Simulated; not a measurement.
The calculation's input:

```
crystal:
  lattice:
    - [3.79, 0.0, 0.0]
    - [0.0, 3.79, 0.0]
    - [-1.895, -1.895, 4.47]
  atoms:
    - { symbol: Ta, position: [0.0, 0.0, 0.0] }
    - { symbol: Ga, position: [0.5, 0.5, 0.0] }
    - { symbol: Ga, position: [0.25, 0.75, 0.5] }
    - { symbol: Ga, position: [0.75, 0.25, 0.5] }
basis:
  ecutwfc: 420
  fft_grid_basis: typed
kpoints:
  mp_grid: { grid: [10, 10, 10] }
hamiltonian:
  xc: pbe
  pseudopotentials: { kind: paw }
scf:
  occupations: { method: gaussian, width: 0.05 }
  n_extra_bands: 6
output:
  forces: true
  stress: false
  eigenvalues: true
  bader: false
  write_density: false
  volumetric_format: npy
  band_densities:
    - { e_range: [-0.25, 0.25] }
    - { e_range: [-1.2, 0.0] }
    - { e_range: [0.0, 1.2] }
    - { e_range: [-12.19, -8.12] }
    - { e_range: [-8.12, -4.06] }
    - { e_range: [-15.65, -14.86] }
  dos:
    e_range: [-30, 8]
    de: 0.02
    method: { smearing: { sigma: 0.03, scheme: gaussian } }
    projected: { site_lists: { Ga: [Ga], Ta: [Ta] } }
checkpoint:
  read: start.run
  write: ck
  compress: false
  write_wavefunctions: false
  write_every: 100000
```

Run with:

```sh
dft run input.yaml --threads 1 --pin off --max-ram 2560MiB --backend cpu --events-out ev --progress --plain --runs-dir out
```

The picture shows the conventional cell (a = 3.79 Å, b = 3.79 Å, c = 8.94 Å, α = 90.00°, β = 90.00°, γ = 90.00°).

Space group I4/mmm. Spin-orbit coupling, left out here, splits and shifts the levels of such heavy elements, by tenths of an eV up to several eV.

All numbers below come from DFT PBE, scalar-relativistic, plane waves, PAW.

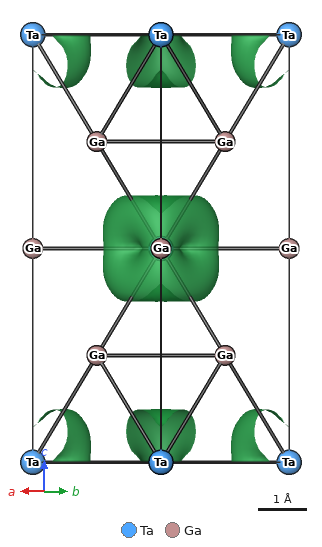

TaGa3. Density of the Kohn–Sham states from −1.2 to 0.0 eV about the Fermi level (the filled states just under the Fermi level), scaled to one electron a cell: green surface at 0.03 1/Å³, in the conventional cell seen along [110].

In a PAW calculation such maps are meaningful between the atoms, not at the nuclei.

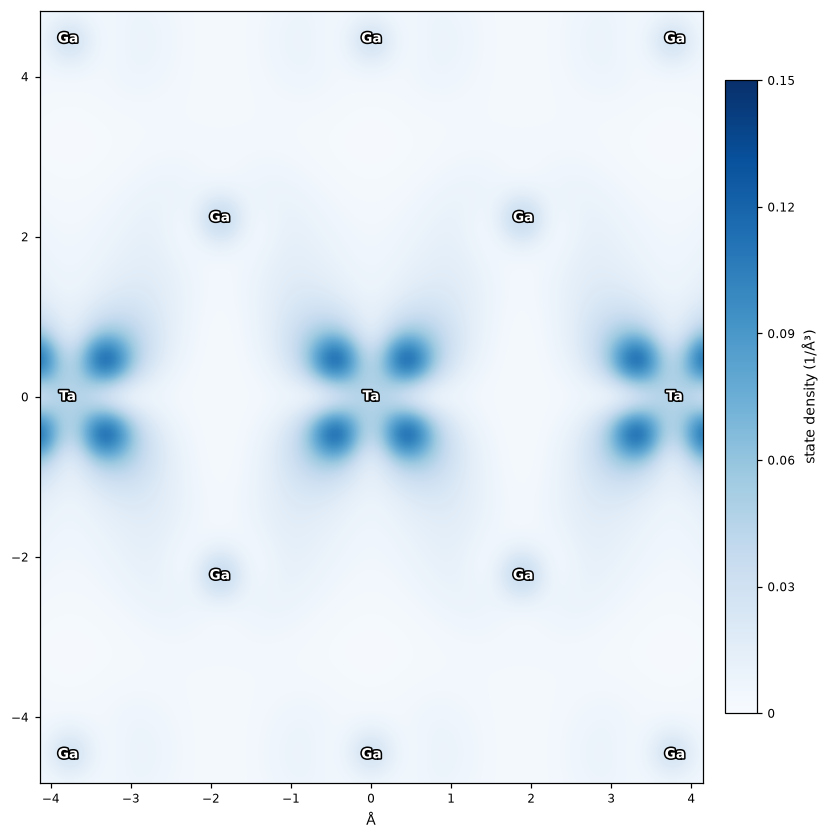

Also shown: a map on the (010) plane of the conventional cell.

What is the character of these states?

Projected on a minimal set of atomic orbitals (Löwdin), they are Ta 5d (65 %) and Ga 4p (25 %).
In space (atomic cells sized by Bader volumes) the density divides as Ta about 55 % and Ga about 45 %.

Run times: of two timed runs behind this (inputs of 4 atoms), the shorter needed 19 s of wall time and the longer 73 s, on one thread of Arm Neoverse N1. The hosts were shared, so the times are rough. The program was a development build.
